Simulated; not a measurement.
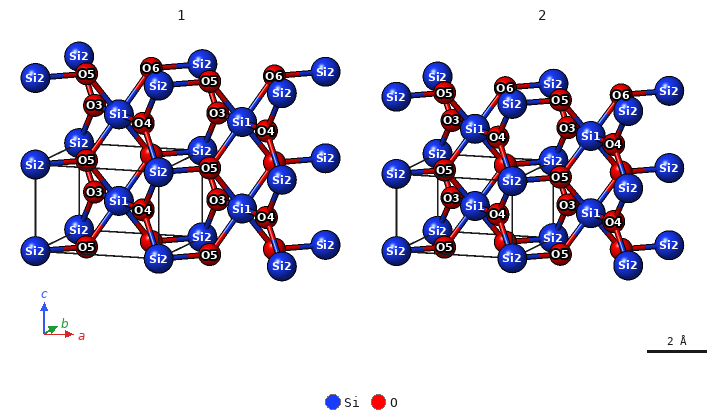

Two geometries of crystalline SiO$_{2}$ (a generated structure, set up in P4_2/mnm) (coarse preliminary run), drawn at one scale. One is the start of a relaxation, the other its converged end. The picture is a ball-and-stick view of the cell of the calculation, repeated 2 × 1 × 2 with one cell outlined, seen slightly off an axis.

Level of theory: DFT r2SCAN, scalar-relativistic, plane waves, PAW. Settings: plane-wave cutoff 500 eV; k-point mesh 4 × 4 × 6; occupations gaussian; smearing width 0.1 eV; no spin polarisation; cell and atoms relaxed; force threshold 0.05 eV/Å; at most 60 steps.

Q: Which of the two is the end point?

A: Structure 2 is the relaxed one. Case: Sn → Si on all its sites, cell and atoms relaxed. After 4 accepted moves (5 points after the start) the energy has fallen by 427 meV per atom. The largest force component goes from 0.37 to 0.027 eV/Å. Pressure: −49.45 GPa at the start and 0.28 GPa at the end. The SCF was repeated once at an unchanged geometry on a basis and grid sized afresh for the cell, which shifted the energy by 1.8 meV per atom at most. No atom moves by more than 0.005 Å relative to the cell. The drawn cell changes as follows: a = b 4.449 → 4.184 Å (−5.9 %), c 2.992 → 2.668 Å (−10.8 %); the volume changes by −21.1 %. Near-neighbour distances that change, for instance: Si1–Si1 2.992 → 2.668 Å, Si1–O5 1.931 → 1.759 Å, Si1–O3 1.925 → 1.812 Å. Among the angles between lasting bonds that change: O5–Si1–O5 101.6° → 98.7°, O5–Si1–O6 78.4° → 81.3°, Si2–O3–Si2 101.6° → 98.7°. The space group stays P4_2/mnm (No. 136).

A run of the r2SCAN cell relaxation behind this (6 atoms in its input) took 28 s of wall time on one thread of virtual AMD Turin (Zen 5), with a peak memory of 0.53 GiB. The command was `dft run input.yaml --threads 1 --pin off --max-ram 2560MiB --backend cpu --events-out ev --progress --plain --runs-dir out`. The host was shared, so the time is rough. The program was a development build.
